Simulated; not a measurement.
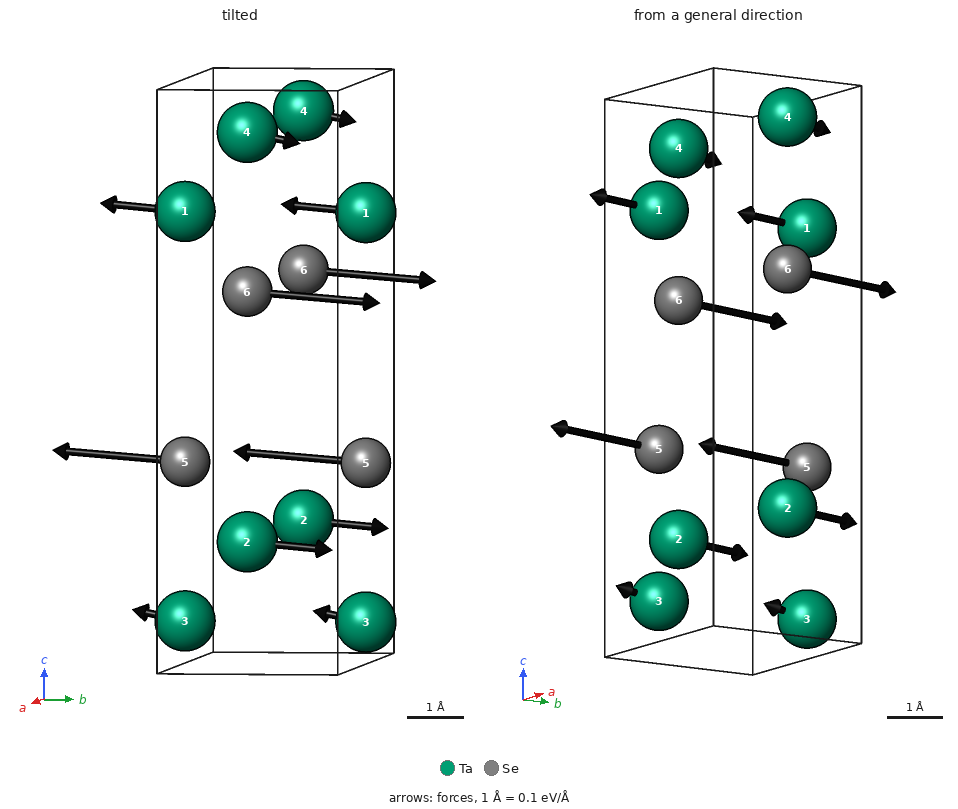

We look at a spheres-only model of the crystal slightly off an axis and from a general direction. The lines enclose the simulation cell; boundary atoms appear with their images. The arrows are the computed forces on the atoms.

System: Ta$_{2}$Se. Method used: unnamed code, DFT PBE, scalar-relativistic, plane waves, PAW. It ran with wavefunction cutoff 420 eV, k-mesh 8×8×4, Gaussian smearing of 0.05 eV, collinear spins.

Is this an equilibrium geometry?

Answer. No. The atoms still feel forces of up to about 0.21 eV/Å, far above a usual threshold of 0.01 to 0.03 eV/Å.

Where is the maximum force, and how large is it?

Answer. Se5 and Se6, about 0.21 eV/Å.

Mean force by element?

Answer. Mean magnitudes: about Ta 0.08 eV/Å, Se 0.21 eV/Å.

The structure comes from a structure as deposited in the Crystallography Open Database. The cell was then strained or its atoms displaced on purpose. It was the input of a calculation with the program.

Cost: the PBE single point behind this (6 atoms in its input) took 22 s (wall time) on 4 threads of Arm Neoverse V2, with a peak memory of 0.97 GiB. The host was shared with other jobs. The program was a development build.
